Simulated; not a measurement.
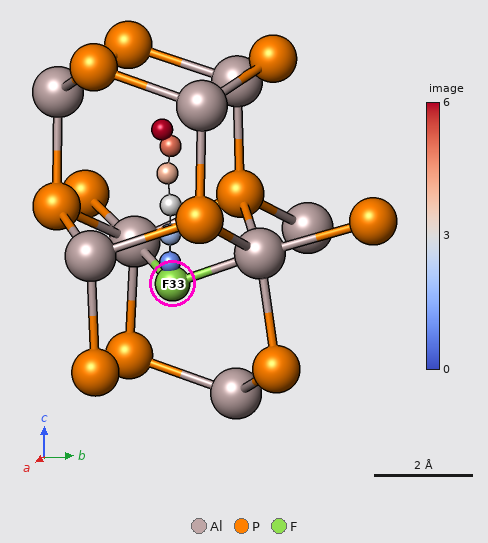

A nudged-elastic-band calculation for a defect cell of composition Al16P16F (cell charge −1) (33 atoms in the cell). Images are numbered from 0 (start) to 6 (end). The start is drawn whole; smaller spheres mark the moving atoms (F) in the later images, joined by lines and coloured by the number of the image. The picture is a ball-and-stick view of the atoms within 4.6 Å of the middle of the path, seen slightly off an axis. The moving atom is ringed, with any periodic copies. Bonds to atoms that aren't drawn are left out.

Level of theory: DFT PBEsol, scalar-relativistic, plane waves, PAW. Run with plane-wave cutoff 420 eV; k-point mesh 2 × 2 × 2; Gaussian smearing 0.02 eV; 5 movable images; climbing image.

What moves, how far, and at what cost in energy?

Answer. The F atom travels furthest, 3.18 Å from end to end, along +c, on a path that bends up to 0.16 Å away from the straight line. At the highest image its nearest neighbour (Al) is 1.98 Å away, against 1.97 Å at the start, and the surrounding atoms stand up to 0.27 Å off the mean of their end positions. The two ends have the same energy, and the highest point, image 3, lies 1.60 eV above the start. The band is converged.

Limits of the set-up: the periodic images lie only 7.7 Å apart, so the values are limited by the cell's size; the cell is charged, on a uniform background, and energies carry no finite-size correction.

The run took 7.7 min on 4 threads of Arm Neoverse V2, on a shared host, peak memory 3 GiB.
